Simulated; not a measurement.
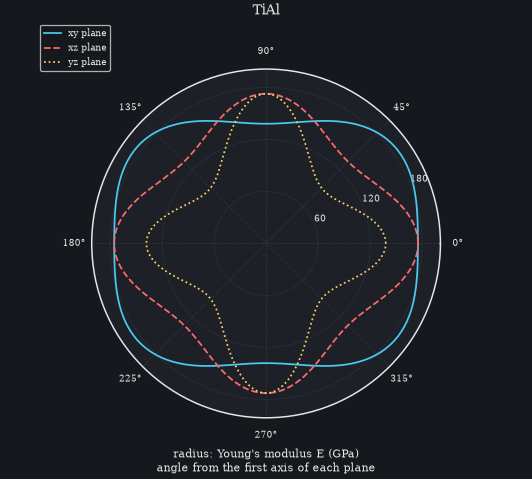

Plotted: Young's modulus as a function of direction in the xy, xz and yz planes for TiAl, space group Pmma (No. 51).

Structure:
```
CELL_PARAMETERS angstrom
4.62470 0.00000 0.00000
0.00000 2.87555 0.00000
0.00000 0.00000 4.89327
ATOMIC_POSITIONS crystal
Ti 0.25000 0.50000 0.66298
Ti 0.75000 0.50000 0.33702
Al 0.75000 0.00000 0.83677
Al 0.25000 0.00000 0.16323
```

Calculation: elastic stress-strain coefficients at zero temperature from small strains of the given cell, Voigt order xx yy zz yz xz xy, Cartesian axes of the cell vectors; plane waves with PAW datasets, Γ-centred k mesh. Level: PBE, no spin polarisation.

- wave cutoff: 420 eV
- k mesh: 10×16×10
- occupations: Fermi–Dirac
- smearing width: 0.15 eV
- ions: relaxed
- strain amplitude: 0.005

**Between which limits does E lie over all directions?**

Over all directions E runs from 90 to 186 GPa, a ratio of 2.1.

**What is E along the Cartesian axes and along their diagonal?**

E is 175 GPa along x, 138 GPa along y and 173 GPa along z, and 116 GPa along the body diagonal x + y + z.

Limits of the calculation: metal sensitive to the k mesh.

The PBE elastic-constant run behind this (4 atoms in its input) took 27 min of wall time on one thread of Intel Xeon at 2.7 GHz, with a peak memory of 0.94 GiB. Command: `dft run input.yaml --threads 1 --pin off --max-ram 2560MiB --backend cpu --events-out ev --progress --plain --runs-dir out`. The host was shared with other jobs. The program was a development build.
